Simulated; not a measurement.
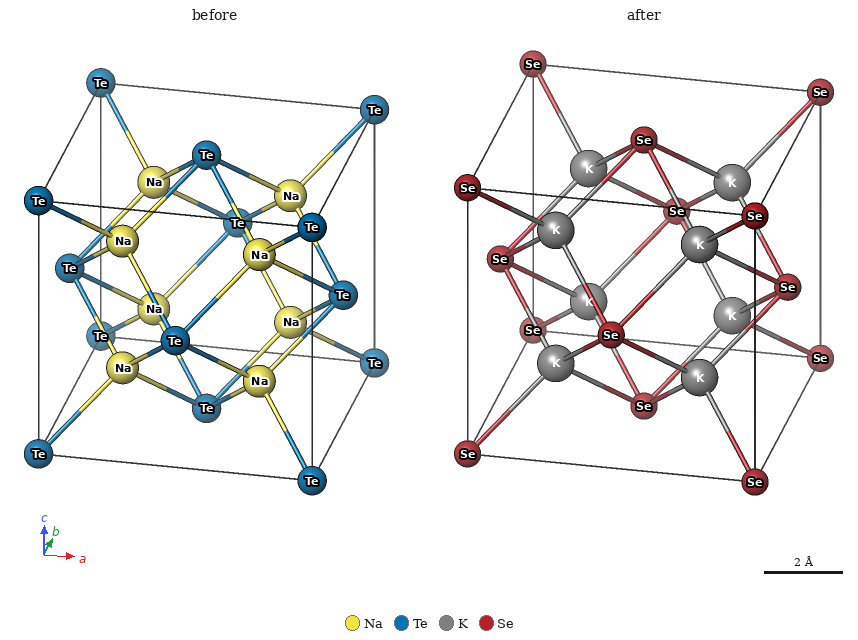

Left: crystalline Na₂Te (set up in Fm-3m). Right: the same structure after one change, at the same scale. A ball-and-stick model of the conventional cell (4 times the calculation's cell), seen from a free direction. Lengths and directions refer to the drawn axes.

Level of theory: DFT PBEsol, scalar-relativistic, plane waves, PAW. Set-up: plane-wave cutoff 420 eV; k-point mesh 6 × 6 × 6; occupations gaussian; smearing width 0.02 eV; no spin polarisation.

Which change leads from the left to the right?

Answer. Every sodium atom is replaced by potassium and every tellurium atom is replaced by selenium, which gives K$_{2}$Se. Cell and atoms are relaxed again (to zero pressure within 0.1 GPa, forces under 0.01 eV/Å).

How do the computed properties respond?

Answer. The volume per atom goes from 31.70 to 36.77 Å³. The volume changes by +16.0 %, with a = b = c 7.246 → 7.613 Å (+5.1 %). The space group stays Fm-3m (No. 225).

Of two of the runs behind this (PBEsol cell relaxation; inputs of 3 atoms), the shorter needed 5 s of wall time and the longer 10 s, on one thread of Arm Neoverse V1. The hosts were shared, so the times are rough. The program was a development build.
